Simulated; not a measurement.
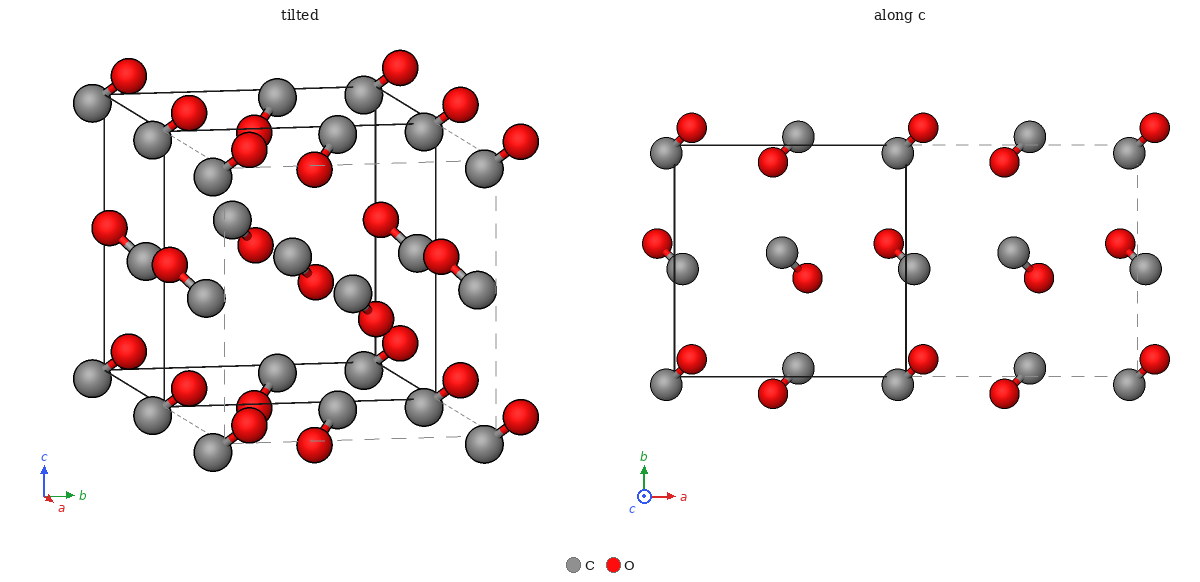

Ball-and-stick drawing of the structure, looking slightly off an axis and along the c axis. Shown are 2×1×1 repeats of the conventional unit cell, one of them outlined in solid lines. Finite groups of bonded atoms are drawn whole. Cell: a = 5.953 Å, b = 5.953 Å, c = 5.953 Å, α = 90.00°, β = 90.00°, γ = 90.00°.

Notes on the structure:

Its composition is CO. The atoms follow space group P2_13 (No. 198); the Bravais lattice is primitive cubic. It has 8 atoms to the cell (4 C, 4 O). Each C atom is coordinated by one O at about 1.1 Å. O is linked to one C at about 1.1 Å. The bonds build separate CO groups.

The cell started as a structure as deposited in the Crystallography Open Database. The structure drawn was relaxed with the program, DFT PBEsol, scalar-relativistic, plane waves, PAW.

A run of the PBEsol cell relaxation behind this (8 atoms in its input) took 5.1 s (wall time) on 2 threads of Arm Neoverse V2, with a peak memory of 0.39 GiB. The host was shared, and the program was a development build.
